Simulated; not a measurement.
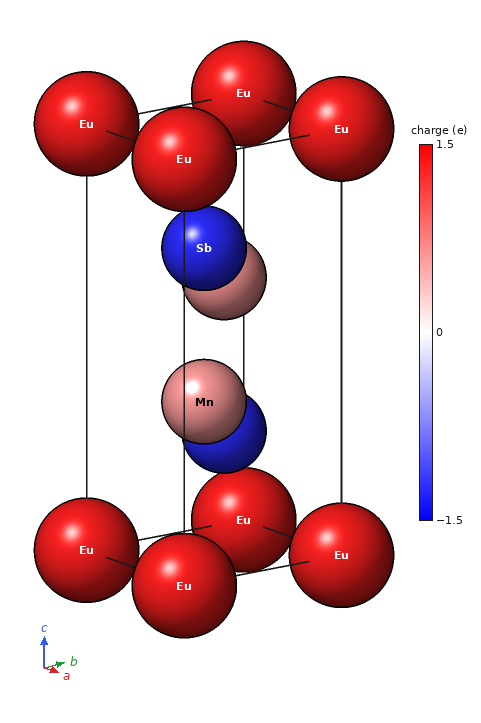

An orthographic spheres-only view of the structure, slightly off an axis. Lines trace the edges of the simulation cell. The atoms of this EuMn$_{2}$Sb$_{2}$ cell are coloured by their Bader charge.

All computed values are from DFT, PAW plane waves, PBE. Settings: E_cut = 420 eV, a 6×6×3 k-point grid, Gaussian smearing of 0.011 eV, collinear spins. The state is ferrimagnetic.

Question: Which way does the charge move?

Answer: Most positive: Eu; most negative: Sb. Charges: about Eu +1.3 e; Mn +0.6 e; Sb -1.2 e.

Provenance: a structure as deposited in the Crystallography Open Database, scaled to 101.3 % of the listed volume; not relaxed. The program was used for an electronic-structure calculation on it.

The run behind this (5 atoms in its input) needed 3.7 min of wall time on one thread (processor not recorded). The program was a development build.
